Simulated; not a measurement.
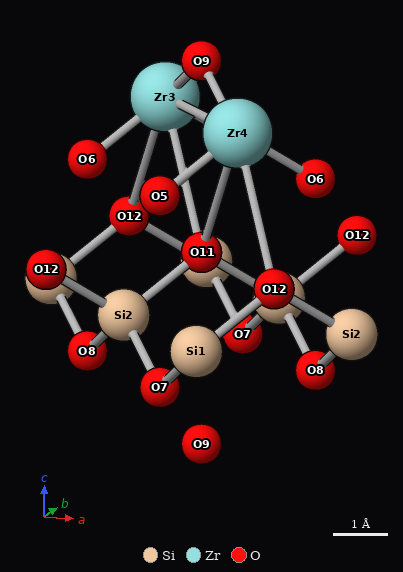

This is the input geometry for a relaxation of solid ZrSiO4 (set up in P-4m2). Style: ball-and-stick. Shown: the atoms within 4.2 Å of the atom that moves most (axes of the cell of the calculation), slightly off an axis.

Case: 2 of 4 Zr sites taken by Si, cell and atoms relaxed.

The calculation used DFT PBE, scalar-relativistic, plane waves, PAW.

Input
```yaml
crystal:
  lattice:
    - [3.2288579109, -3.2288579109, 0.0]
    - [3.2288579109, 3.2288579109, 0.0]
    - [0.0, 0.0, 7.4178410941]
  atoms:
    - { symbol: Si, position: [0.5, 0.5, 0.0] }
    - { symbol: Si, position: [0.0, 0.0, 0.0] }
    - { symbol: Zr, position: [0.0, 0.5, 0.5] }
    - { symbol: Zr, position: [0.5, 0.0, 0.5] }
    - { symbol: O, position: [0.25, 0.75, 0.3587268758] }
    - { symbol: O, position: [0.75, 0.25, 0.3587268758] }
    - { symbol: O, position: [0.25, 0.75, 0.8587268758] }
    - { symbol: O, position: [0.75, 0.25, 0.8587268758] }
    - { symbol: O, position: [0.25, 0.25, 0.6412731242] }
    - { symbol: O, position: [0.75, 0.75, 0.6412731242] }
    - { symbol: O, position: [0.25, 0.25, 0.1412731242] }
    - { symbol: O, position: [0.75, 0.75, 0.1412731242] }
basis:
  ecutwfc: 420
kpoints:
  mp_grid: { grid: [6, 6, 4] }
hamiltonian:
  xc: pbe
scf:
  occupations: { method: gaussian, width: 0.02 }
output:
  forces: true
  stress: true
  eigenvalues: true
  write_density: true
  write_potential: true
  elf: true
  volumetric_format: npy
relax:
  adjacent_minimum: "off"
  f_tol: 0.015
  max_steps: 60
  cell: { stress_tol: 0.15 }
```

Launched with:
```bash
dft run input.yaml --threads 2 --pin off --max-ram 5120MiB --backend cpu --events-out ev --progress --plain --runs-dir out
```

Question: What does the optimiser find from here?

Answer: The largest moves relative to the cell, 0.44 Å, are those of O7, O8, O11 and O12. O11 goes along −c. Zr and Si stay in place. The volume changes by +1.4 %, with a = b 4.566 → 4.490 Å (−1.7 %), c 7.418 → 7.776 Å (+4.8 %). Some distances before and after: Zr3–O11 3.112 → 3.597 Å, Si1–O11 1.925 → 1.719 Å, Zr3–Zr4 3.229 → 3.175 Å, Zr3–O5 1.925 → 1.943 Å. Bond angles that change, for instance: Si1–O12–Si2 114.0° → 134.8°, O7–Si2–O8 114.0° → 134.8°, O7–Si2–O11 107.2° → 98.5°. The space group stays P-4m2 (No. 115). After 10 accepted moves (13 points after the start) the energy has fallen by 3.550 eV per cell of the calculation. Largest force component: 4 eV/Å at the start, 0.0016 eV/Å at the end. The pressure goes from −7.01 to 0.06 GPa. At 3 points the geometry stayed and the basis and grid were re-selected for the new cell (energy shift of 9.0 meV per cell of the calculation at most each time).

Step by step:

```tsv
step	E − E(0), meV/atom	largest force component, eV/Å	pressure, GPa	volume, Å³/atom	note
0	0.00	4.0292	-7.01	12.889	
1	-183.74	2.0167	-11.93	13.211	
2	-280.05	0.4049	7.85	11.425	
3	-294.09	0.1657	-0.77	12.340	
4	-295.30	0.0289	0.00	12.422	
5	-295.43	0.1396	0.42	12.594	
6	-295.37	0.1229	0.38	12.755	
7	-295.32	0.0125	0.03	12.841	
8	-295.41	0.0128	0.01	12.841	same geometry, new basis
9	-295.21	0.0028	0.03	12.930	
10	-294.99	0.0024	-0.01	12.986	
11	-295.74	0.0021	0.07	12.986	same geometry, new basis
12	-295.51	0.0014	0.01	13.063	
13	-295.85	0.0016	0.06	13.063	same geometry, new basis
```

After the run, drawn alike:

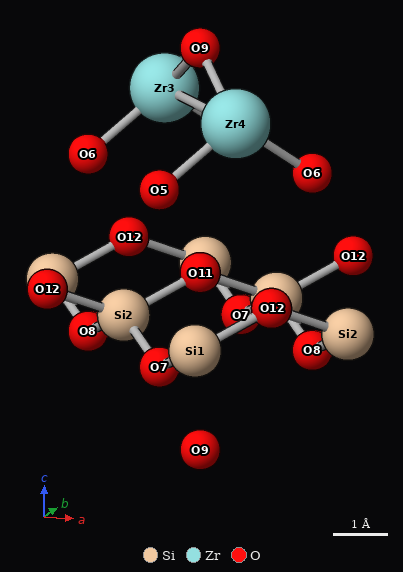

Timing: the PBE cell relaxation behind this (12 atoms in its input) took 3.5 min (wall time) on 2 threads of Intel Xeon Platinum 8375C (Ice Lake), with a peak memory of 0.57 GiB. The host was shared with other jobs. The program was a development build.
